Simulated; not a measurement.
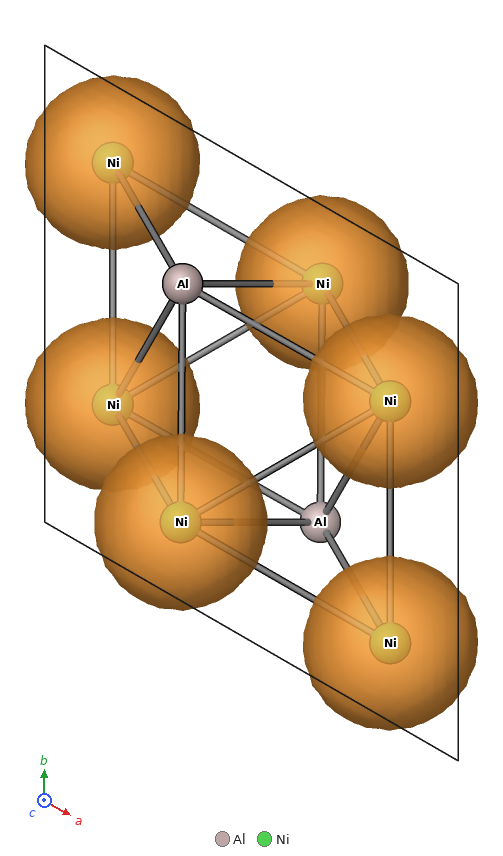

The picture shows: AlNi3. Isosurface of the valence electron density at 0.6 e/Å³ (orange), seen along the c axis. Sticks mark near contacts.

Space group P6₃/mmc; a structure from a database of computed crystals, not necessarily the ambient phase; computed pressure about 7 GPa in this cell; spin-polarised.

Theory: DFT PBE, scalar-relativistic, plane waves, PAW.

Core electrons are frozen (PAW), and the valence fields are smoothed inside the atomic spheres.

Question: What does this surface tell about the bonding?

Answer: At this value the density breaks into separate islands; it holds about 80 % of the electrons treated as valence (semicore included). It bridges none of the near contacts. It is pinched off along the sampled Ni–Ni (2.47 Å), Al–Ni (2.50 Å) and Ni–Ni (2.54 Å) contacts. On the grid the lowest density along these lines, outside the cores, is 0.35 e/Å³ (Ni–Ni, 2.47 Å), 0.25 e/Å³ (Al–Ni, 2.50 Å) and 0.32 e/Å³ (Ni–Ni, 2.54 Å).

Timing: the PBE single point behind this (8 atoms in its input) needed 3.1 min of wall time on 2 threads of Intel Xeon at 2.5 GHz (Skylake/Cascade Lake), with a peak memory of 1.1 GiB. The host was shared, and the program was a development build.
